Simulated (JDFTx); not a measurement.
## Geometry relaxation of HgF₂

System: HgF₂ (Fm-3m, 3 atoms in the cell).
Method: Kohn-Sham DFT of a periodic cell, r2SCAN, SG15-PBE-1.2, no spin polarisation (JDFTx 1.7.0 (patched build)).

The structure derives from an entry of the Crystallography Open Database.

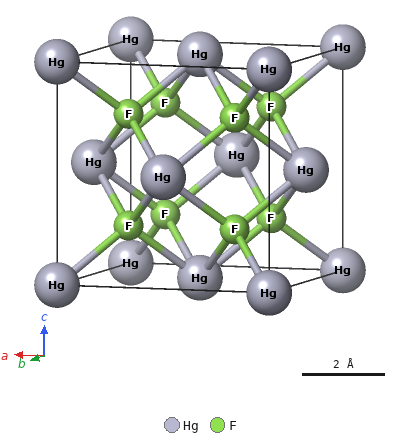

The structure as given in the input (ball-and-stick view of the cell 4 times as large as that of the calculation, set on its symmetry axes, seen at an oblique angle). An atom can appear more than once, as a periodic image.

Results in brief

| quantity | value |
| --- | --- |
| outcome | converged |
| space group (tolerance 0.01 Å) | Fm-3m (225) |
| electrons treated | 34 |
| free energy | −5522.5579 eV |
| gap on the k-point mesh | 1.32 eV |
| pressure | 0.05 GPa |
| final volume | 42.53 Å³ |
| largest force (length of the vector) at the end | under 0.001 eV/Å |
| final cell | a = 3.918 Å, b = 3.918 Å, c = 3.918 Å, α = 60.00°, β = 60.00°, γ = 60.00° |
| hardware | 2 threads of Arm Neoverse V1, 24 GiB of memory available, shared host |
| wall time | 6.2 min (CPU time 12 min) |
| peak memory | 0.24 GiB |

Remarks

Points of doubt noted for this run: coarse mesh; metagga forces on grid. Spin–orbit coupling is left out, which matters for Hg.

Input
```
lattice Face-Centered Cubic 10.4690827304
coords-type Lattice
ion Hg     0.0000000000     0.0000000000     0.0000000000 1
ion F      0.7500000000     0.7500000000     0.7500000000 1
ion F      0.2500000000     0.2500000000     0.2500000000 1

ion-species pseudo/Hg.upf
ion-species pseudo/F.upf
elec-cutoff 50 400
elec-ex-corr mgga-x-r2scan mgga-c-r2scan
kpoint-folding 5 5 5
elec-smearing Fermi 0.0018374661
elec-n-bands 24
electronic-SCF nIterations 100 energyDiffThreshold 1e-09
electronic-minimize nIterations 30 energyDiffThreshold 1e-7
forces-output-coords Cartesian
lattice-minimize nIterations 40 energyDiffThreshold 1e-6

dump-name run.$VAR
dump End Ecomponents EigStats BandEigs Kpoints Forces Stress
```

Run as:
```bash
jdftx -c 2 -i HgF2.in -o HgF2.out
```

What the program printed
```
*************** JDFTx 1.7.0 (patched build) ***************

Input parsed successfully to the following command list (including defaults):
[... the input with its defaults ...]

---------- Setting up symmetries ----------

Found 48 point-group symmetries of the bravais lattice
Found 48 space-group symmetries with basis
Applied RMS atom displacement 0 bohrs to make symmetries exact.

---------- Initializing the Grid ----------
R =
[            0      5.23454      5.23454  ]
[      5.23454            0      5.23454  ]
[      5.23454      5.23454            0  ]
unit cell volume = 286.857
G =
[  -0.600166   0.600166   0.600166  ]
[   0.600166  -0.600166   0.600166  ]
[   0.600166   0.600166  -0.600166  ]
Minimum fftbox size, Smin = [  68  68  68  ]
Chosen fftbox size, S = [  70  70  70  ]

---------- Initializing tighter grid for wavefunction operations ----------
R =
[            0      5.23454      5.23454  ]
[      5.23454            0      5.23454  ]
[      5.23454      5.23454            0  ]
unit cell volume = 286.857
G =
[  -0.600166   0.600166   0.600166  ]
[   0.600166  -0.600166   0.600166  ]
[   0.600166   0.600166  -0.600166  ]
Minimum fftbox size, Smin = [  48  48  48  ]
Chosen fftbox size, S = [  48  48  48  ]

---------- Exchange Correlation functional ----------
Initialized LibXC exchange functional 'Re-regularized SCAN exchange by Furness et al'
Initialized LibXC correlation functional 'Re-regularized SCAN correlation by Furness et al'

---------- Setting up pseudopotentials ----------
Width of ionic core gaussian charges (only for fluid interactions / plotting) set to 0

Reading pseudopotential file 'pseudo/Hg.upf':
  'Hg' pseudopotential, 'PBE' functional
  Generated using ONCVPSP code by D. R. Hamann
  20 valence electrons, 0 orbitals, 8 projectors, 602 radial grid points, with lMax = 3
  Core radius for overlap checks: 2.90 bohrs.

Reading pseudopotential file 'pseudo/F.upf':
  'F' pseudopotential, 'PBE' functional
  Generated using ONCVPSP code by D. R. Hamann
  7 valence electrons, 0 orbitals, 4 projectors, 602 radial grid points, with lMax = 1
  Core radius for overlap checks: 1.46 bohrs.

Initialized 2 species with 3 total atoms.

Folded 1 k-points by 5x5x5 to 125 k-points.

---------- Setting up k-points, bands, fillings ----------
Reduced to 10 k-points under symmetry.
Computing the number of bands and number of electrons
Calculating initial fillings.
nElectrons:  34.000000   nBands: 24   nStates: 10

----- Setting up reduced wavefunction bases (one per k-point) -----
average nbasis = 4843.544 , ideal nbasis = 4844.120

---------- Setting up ewald sum ----------
Optimum gaussian width for ewald sums = 2.222085 bohr.
Real space sum over 1331 unit cells with max indices [  5  5  5  ]
Reciprocal space sum over 3375 terms with max indices [  7  7  7  ]

---------- Allocating electronic variables ----------
Initializing wave functions:  (No orbitals for LCAO)  bandwidth-limited random numbers

--------- Lattice Minimization ---------

Setting the auxilliary hamiltonian equal to the subspace hamiltonian.

-------- Electronic minimization -----------
Will mix electronic and kinetic density at each iteration.
	FillingsUpdate:  mu: +1.535832905  nElectrons: 34.000000
	FillingsUpdate:  mu: -0.396999490  nElectrons: 34.000000
SCF: Cycle:  0   F: -192.139266069264465   dF: -7.260e+01   |Residual|: 1.170e+01   |deigs|: 2.980e+00
	FillingsUpdate:  mu: -0.759331136  nElectrons: 34.000000
SCF: Cycle:  1   F: -194.461741580513376   dF: -2.322e+00   |Residual|: 1.716e+01   |deigs|: 6.327e-01
	FillingsUpdate:  mu: -7450.651125437  nElectrons: 34.000000
SCF: Cycle:  2   F: +452.802459822588958   dF: +6.473e+02   |Residual|: 1.979e+02   |deigs|: 1.979e+04
	FillingsUpdate:  mu: +0.718503215  nElectrons: 34.000000
SCF: Cycle:  3   F: -151.274832664074978   dF: -6.041e+02   |Residual|: 4.327e+01   |deigs|: 1.979e+04
	FillingsUpdate:  mu: -1.189562610  nElectrons: 34.000000
SCF: Cycle:  4   F: -70.828408079221759   dF: +8.045e+01   |Residual|: 9.294e+01   |deigs|: 4.074e+00
	FillingsUpdate:  mu: -1.157882296  nElectrons: 34.000000
SCF: Cycle:  5   F: -184.694899726515018   dF: -1.139e+02   |Residual|: 3.205e+01   |deigs|: 3.356e+00
	FillingsUpdate:  mu: +0.150688382  nElectrons: 34.000000
SCF: Cycle:  6   F: -202.517208105704583   dF: -1.782e+01   |Residual|: 6.297e+00   |deigs|: 2.519e+00
	FillingsUpdate:  mu: +0.381862954  nElectrons: 34.000000
SCF: Cycle:  7   F: -184.871485980858438   dF: +1.765e+01   |Residual|: 1.359e+01   |deigs|: 4.562e-01
	FillingsUpdate:  mu: +0.412974334  nElectrons: 34.000000
SCF: Cycle:  8   F: -201.818981477116552   dF: -1.695e+01   |Residual|: 9.950e+00   |deigs|: 1.701e-01
	FillingsUpdate:  mu: +0.116304355  nElectrons: 34.000000
SCF: Cycle:  9   F: -202.518042747227639   dF: -6.991e-01   |Residual|: 6.828e+00   |deigs|: 3.222e-01
	FillingsUpdate:  mu: +0.276367253  nElectrons: 34.000000
SCF: Cycle: 10   F: -202.338878854283678   dF: +1.792e-01   |Residual|: 7.372e+00   |deigs|: 1.648e-01
	FillingsUpdate:  mu: +0.449378198  nElectrons: 34.000000
SCF: Cycle: 11   F: -201.075912844606734   dF: +1.263e+00   |Residual|: 8.178e+00   |deigs|: 1.591e-01
	FillingsUpdate:  mu: +0.485515663  nElectrons: 34.000000
SCF: Cycle: 12   F: -200.394660410577671   dF: +6.813e-01   |Residual|: 8.203e+00   |deigs|: 3.372e-02
	FillingsUpdate:  mu: +0.441615331  nElectrons: 34.000000
SCF: Cycle: 13   F: -201.174097274305723   dF: -7.794e-01   |Residual|: 7.258e+00   |deigs|: 3.738e-02
	FillingsUpdate:  mu: -0.012703973  nElectrons: 34.000000
SCF: Cycle: 14   F: -201.477249091754913   dF: -3.032e-01   |Residual|: 6.468e+00   |deigs|: 7.755e-01
	FillingsUpdate:  mu: -0.083966104  nElectrons: 34.000000
SCF: Cycle: 15   F: -199.327534828765096   dF: +2.150e+00   |Residual|: 9.619e+00   |deigs|: 3.322e-01
	FillingsUpdate:  mu: +0.102239662  nElectrons: 34.000000
SCF: Cycle: 16   F: -202.270125383165635   dF: -2.943e+00   |Residual|: 4.310e+00   |deigs|: 5.714e-01
	FillingsUpdate:  mu: +0.172473493  nElectrons: 34.000000
SCF: Cycle: 17   F: -202.297723671853475   dF: -2.760e-02   |Residual|: 2.556e+00   |deigs|: 5.580e-02
	FillingsUpdate:  mu: +0.116326017  nElectrons: 34.000000
SCF: Cycle: 18   F: -202.095269344649239   dF: +2.025e-01   |Residual|: 2.653e+00   |deigs|: 9.083e-02
	FillingsUpdate:  mu: +0.160927320  nElectrons: 34.000000
SCF: Cycle: 19   F: -199.945398569832207   dF: +2.150e+00   |Residual|: 4.500e+00   |deigs|: 2.874e-01
	FillingsUpdate:  mu: +0.152181691  nElectrons: 34.000000
SCF: Cycle: 20   F: -200.013789700657810   dF: -6.839e-02   |Residual|: 4.447e+00   |deigs|: 8.706e-03
	FillingsUpdate:  mu: +0.139010875  nElectrons: 34.000000
SCF: Cycle: 21   F: -199.544497021697538   dF: +4.693e-01   |Residual|: 4.935e+00   |deigs|: 6.876e-02
	FillingsUpdate:  mu: +0.214009632  nElectrons: 34.000000
SCF: Cycle: 22   F: -202.894476486037576   dF: -3.350e+00   |Residual|: 4.609e-01   |deigs|: 6.624e-01
	FillingsUpdate:  mu: +0.238909839  nElectrons: 34.000000
SCF: Cycle: 23   F: -202.944298906380510   dF: -4.982e-02   |Residual|: 4.253e-01   |deigs|: 5.346e-02
	FillingsUpdate:  mu: +0.253717063  nElectrons: 34.000000
SCF: Cycle: 24   F: -202.948710142746705   dF: -4.411e-03   |Residual|: 9.472e-02   |deigs|: 1.461e-02
	FillingsUpdate:  mu: +0.257572654  nElectrons: 34.000000
SCF: Cycle: 25   F: -202.949806221898797   dF: -1.096e-03   |Residual|: 5.577e-02   |deigs|: 6.695e-03
	FillingsUpdate:  mu: +0.262544552  nElectrons: 34.000000
SCF: Cycle: 26   F: -202.950238058102457   dF: -4.318e-04   |Residual|: 4.722e-02   |deigs|: 6.541e-03
	FillingsUpdate:  mu: +0.262233741  nElectrons: 34.000000
SCF: Cycle: 27   F: -202.950216997754438   dF: +2.106e-05   |Residual|: 2.735e-02   |deigs|: 1.309e-03
	FillingsUpdate:  mu: +0.263865012  nElectrons: 34.000000
SCF: Cycle: 28   F: -202.950255953312364   dF: -3.896e-05   |Residual|: 7.075e-03   |deigs|: 2.402e-03
	FillingsUpdate:  mu: +0.264118552  nElectrons: 34.000000
SCF: Cycle: 29   F: -202.950257553722707   dF: -1.600e-06   |Residual|: 4.786e-03   |deigs|: 4.695e-04
	FillingsUpdate:  mu: +0.264099616  nElectrons: 34.000000
SCF: Cycle: 30   F: -202.950258003782807   dF: -4.501e-07   |Residual|: 1.829e-03   |deigs|: 1.523e-04
	FillingsUpdate:  mu: +0.264045145  nElectrons: 34.000000
SCF: Cycle: 31   F: -202.950258091673533   dF: -8.789e-08   |Residual|: 8.142e-04   |deigs|: 1.031e-04
	FillingsUpdate:  mu: +0.264066678  nElectrons: 34.000000
SCF: Cycle: 32   F: -202.950258112230159   dF: -2.056e-08   |Residual|: 1.855e-04   |deigs|: 3.970e-05
	FillingsUpdate:  mu: +0.264061045  nElectrons: 34.000000
SCF: Cycle: 33   F: -202.950258119623896   dF: -7.394e-09   |Residual|: 1.325e-04   |deigs|: 4.429e-05
	FillingsUpdate:  mu: +0.264061023  nElectrons: 34.000000
SCF: Cycle: 34   F: -202.950258122369462   dF: -2.746e-09   |Residual|: 4.719e-05   |deigs|: 3.569e-05
	FillingsUpdate:  mu: +0.264060984  nElectrons: 34.000000
SCF: Cycle: 35   F: -202.950258123493626   dF: -1.124e-09   |Residual|: 2.077e-05   |deigs|: 1.467e-05
	FillingsUpdate:  mu: +0.264059475  nElectrons: 34.000000
SCF: Cycle: 36   F: -202.950258123746039   dF: -2.524e-10   |Residual|: 1.980e-05   |deigs|: 1.105e-05
	FillingsUpdate:  mu: +0.264060030  nElectrons: 34.000000
SCF: Cycle: 37   F: -202.950258123848016   dF: -1.020e-10   |Residual|: 4.843e-06   |deigs|: 6.096e-06
SCF: Converged (|Delta E|<1.000000e-09 for 2 iters).

Setting wave functions to eigenvectors of Hamiltonian
# Lattice vectors:
R =
[            0      5.23454      5.23454  ]
[      5.23454            0      5.23454  ]
[      5.23454      5.23454            0  ]
unit cell volume = 286.857

# Strain tensor in Cartesian coordinates:
[            0            0            0  ]
[            0            0            0  ]
[            0            0            0  ]

# Stress tensor in Cartesian coordinates [Eh/a0^3]:
[ -3.08521e-06            0            0  ]
[            0 -3.08521e-06            0  ]
[            0            0 -3.08521e-06  ]

# Ionic positions in lattice coordinates:
ion Hg   0.000000000000000   0.000000000000000   0.000000000000000 1
ion F   0.750000000000000   0.750000000000000   0.750000000000000 1
ion F   0.250000000000000   0.250000000000000   0.250000000000000 1

# Forces in Cartesian coordinates:
force Hg  -0.000000000000000  -0.000000000000000   0.000000000000000 1
force F   0.000000000000000  -0.000000000000000   0.000000000000000 1
force F  -0.000000000000000   0.000000000000000  -0.000000000000000 1

# Energy components:
   Eewald =     -135.5963722874747646
       EH =       56.6138271558746311
     Eloc =     -177.6057039848709564
      Enl =       -2.8126368892175599
      Exc =      -23.1112900571149993
       KE =       79.5619179440652431
-------------------------------------
     Etot =     -202.9502581187384465
       TS =        0.0000000051095814
-------------------------------------
        F =     -202.9502581238480161

LatticeMinimize: Iter:   0  F: -202.950258123848016  |grad|_K:  2.324e-04

-------- Electronic minimization -----------
Will mix electronic and kinetic density at each iteration.
	FillingsUpdate:  mu: +0.264060030  nElectrons: 34.000000
	FillingsUpdate:  mu: +0.263976988  nElectrons: 34.000000
SCF: Cycle:  0   F: -202.950258097916191   dF: -2.814e-08   |Residual|: 1.974e-03   |deigs|: 3.024e-06
	FillingsUpdate:  mu: +0.264011549  nElectrons: 34.000000
SCF: Cycle:  1   F: -202.950258168554370   dF: -7.064e-08   |Residual|: 5.714e-04   |deigs|: 5.853e-05
	FillingsUpdate:  mu: +0.264019914  nElectrons: 34.000000
SCF: Cycle:  2   F: -202.950258175771495   dF: -7.217e-09   |Residual|: 8.046e-05   |deigs|: 2.176e-05
	FillingsUpdate:  mu: +0.264019551  nElectrons: 34.000000
SCF: Cycle:  3   F: -202.950258176142910   dF: -3.714e-10   |Residual|: 4.241e-05   |deigs|: 2.224e-06
	FillingsUpdate:  mu: +0.264018195  nElectrons: 34.000000
SCF: Cycle:  4   F: -202.950258176239032   dF: -9.612e-11   |Residual|: 2.390e-05   |deigs|: 3.266e-06
SCF: Converged (|Delta E|<1.000000e-09 for 2 iters).

Setting wave functions to eigenvectors of Hamiltonian
# Lattice vectors:
R =
[            0      5.23465      5.23465  ]
[      5.23465            0      5.23465  ]
[      5.23465      5.23465            0  ]
unit cell volume = 286.875

# Strain tensor in Cartesian coordinates:
[  2.03473e-05            0            0  ]
[            0  2.03473e-05            0  ]
[            0            0  2.03473e-05  ]

# Stress tensor in Cartesian coordinates [Eh/a0^3]:
[ -2.76439e-06            0            0  ]
[            0 -2.76439e-06            0  ]
[            0            0 -2.76439e-06  ]

# Ionic positions in lattice coordinates:
ion Hg  -0.000000000000000   0.000000000000000  -0.000000000000000 1
ion F   0.750000000000000   0.750000000000000   0.750000000000000 1
ion F   0.250000000000000   0.250000000000000   0.250000000000000 1

# Forces in Cartesian coordinates:
force Hg  -0.000000000000000  -0.000000000000000   0.000000000000000 1
force F  -0.000000000000000  -0.000000000000000   0.000000000000000 1
force F  -0.000000000000000   0.000000000000000  -0.000000000000000 1

# Energy components:
   Eewald =     -135.5936133225029891
       EH =       56.6154646789366680
     Eloc =     -177.6100378808720848
      Enl =       -2.8126231642692150
      Exc =      -23.1112490448440830
       KE =       79.5618005624238407
-------------------------------------
     Etot =     -202.9502581711278708
       TS =        0.0000000051111618
-------------------------------------
        F =     -202.9502581762390321

LatticeMinimize: Iter:   1  F: -202.950258176239032  |grad|_K:  2.083e-04  alpha:  1.000e+00  linmin: -1.000e+00

-------- Electronic minimization -----------
Will mix electronic and kinetic density at each iteration.
	FillingsUpdate:  mu: +0.264018195  nElectrons: 34.000000
	FillingsUpdate:  mu: +0.263319109  nElectrons: 34.000000
SCF: Cycle:  0   F: -202.950252896575421   dF: -1.996e-06   |Residual|: 1.665e-02   |deigs|: 1.511e-06
	FillingsUpdate:  mu: +0.263610374  nElectrons: 34.000000
SCF: Cycle:  1   F: -202.950257916337335   dF: -5.020e-06   |Residual|: 4.822e-03   |deigs|: 4.940e-04
	FillingsUpdate:  mu: +0.263681214  nElectrons: 34.000000
SCF: Cycle:  2   F: -202.950258430490067   dF: -5.142e-07   |Residual|: 6.733e-04   |deigs|: 1.830e-04
	FillingsUpdate:  mu: +0.263677871  nElectrons: 34.000000
SCF: Cycle:  3   F: -202.950258456326225   dF: -2.584e-08   |Residual|: 3.571e-04   |deigs|: 1.430e-05
	FillingsUpdate:  mu: +0.263666420  nElectrons: 34.000000
SCF: Cycle:  4   F: -202.950258462469037   dF: -6.143e-09   |Residual|: 2.007e-04   |deigs|: 2.512e-05
	FillingsUpdate:  mu: +0.263673469  nElectrons: 34.000000
SCF: Cycle:  5   F: -202.950258463394448   dF: -9.254e-10   |Residual|: 1.485e-04   |deigs|: 1.054e-05
	FillingsUpdate:  mu: +0.263673821  nElectrons: 34.000000
SCF: Cycle:  6   F: -202.950258463601415   dF: -2.070e-10   |Residual|: 7.622e-05   |deigs|: 1.448e-06
SCF: Converged (|Delta E|<1.000000e-09 for 2 iters).

Setting wave functions to eigenvectors of Hamiltonian
# Lattice vectors:
R =
[            0      5.23555      5.23555  ]
[      5.23555            0      5.23555  ]
[      5.23555      5.23555            0  ]
unit cell volume = 287.022

# Strain tensor in Cartesian coordinates:
[  0.000191838            0            0  ]
[            0  0.000191838            0  ]
[            0            0  0.000191838  ]

# Stress tensor in Cartesian coordinates [Eh/a0^3]:
[ -1.53709e-06            0            0  ]
[            0 -1.53709e-06            0  ]
[            0            0 -1.53709e-06  ]

# Ionic positions in lattice coordinates:
ion Hg  -0.000000000000000   0.000000000000000  -0.000000000000000 1
ion F   0.750000000000000   0.750000000000000   0.750000000000000 1
ion F   0.250000000000000   0.250000000000000   0.250000000000000 1

# Forces in Cartesian coordinates:
force Hg  -0.000000000000000  -0.000000000000000   0.000000000000000 1
force F  -0.000000000000000   0.000000000000000  -0.000000000000000 1
force F  -0.000000000000000  -0.000000000000000   0.000000000000000 1

# Energy components:
   Eewald =     -135.5703647483580028
       EH =       56.6289592542950118
     Eloc =     -177.6459981310573539
      Enl =       -2.8124678766503104
      Exc =      -23.1108563531874793
       KE =       79.5604693964835263
-------------------------------------
     Etot =     -202.9502584584746501
       TS =        0.0000000051267592
-------------------------------------
        F =     -202.9502584636014149

LatticeMinimize: Iter:   2  F: -202.950258463601415  |grad|_K:  1.159e-04  alpha:  1.000e+00  linmin: -1.000e+00
LatticeMinimize: Converged (|Delta F|<1.000000e-06 for 2 iters).

Dumping 'run.eigStats' ...
	eMin: -3.960930 at state 0 ( [ +0.000000 +0.000000 +0.000000 ] spin 0 )
	HOMO: +0.237202 at state 0 ( [ +0.000000 +0.000000 +0.000000 ] spin 0 )
	mu  : +0.263674
	LUMO: +0.285843 at state 0 ( [ +0.000000 +0.000000 +0.000000 ] spin 0 )
	eMax: +1.024291 at state 4 ( [ +0.000000 +0.200000 +0.400000 ] spin 0 )
	HOMO-LUMO gap: +0.048641
	Optical gap  : +0.048641 at state 0 ( [ +0.000000 +0.000000 +0.000000 ] spin 0 )
Done!
```

Trajectory as extended XYZ (Å, eV, eV/Å), 3 frames, from step=0 to step=2
```
3
Lattice="0.0000 2.7700 2.7700 2.7700 0.0000 2.7700 2.7700 2.7700 0.0000" Properties=species:S:1:pos:R:3:forces:R:3 step=0 energy=-5522.55786
Hg    0.0000    0.0000    0.0000    0.0000   0.0000   0.0000
F     4.1550    4.1550    4.1550    0.0000   0.0000   0.0000
F     1.3850    1.3850    1.3850    0.0000   0.0000   0.0000
3
Lattice="0.0000 2.7701 2.7701 2.7701 0.0000 2.7701 2.7701 2.7701 0.0000" Properties=species:S:1:pos:R:3:forces:R:3 step=1 energy=-5522.55786
Hg    0.0000    0.0000    0.0000    0.0000   0.0000   0.0000
F     4.1551    4.1551    4.1551    0.0000   0.0000   0.0000
F     1.3850    1.3850    1.3850    0.0000   0.0000   0.0000
3
Lattice="0.0000 2.7705 2.7705 2.7705 0.0000 2.7705 2.7705 2.7705 0.0000" Properties=species:S:1:pos:R:3:forces:R:3 step=2 energy=-5522.55787
Hg    0.0000    0.0000    0.0000    0.0000   0.0000   0.0000
F     4.1558    4.1558    4.1558    0.0000   0.0000   0.0000
F     1.3853    1.3853    1.3853    0.0000   0.0000   0.0000
```

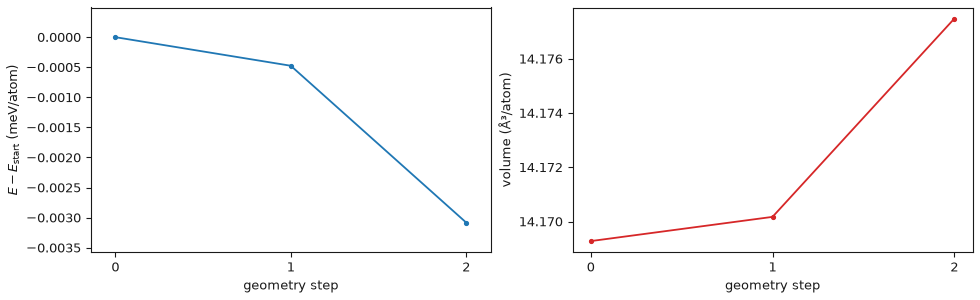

Progress of the relaxation, step by step (steps are counted from 0). Over 2 geometry steps the energy falls by next to nothing (0.0 meV per atom). All forces vanish by symmetry, so only the cell relaxes. No atom moves by more than 0.005 Å. The lattice vectors keep their values. The space group stays Fm-3m (No. 225).
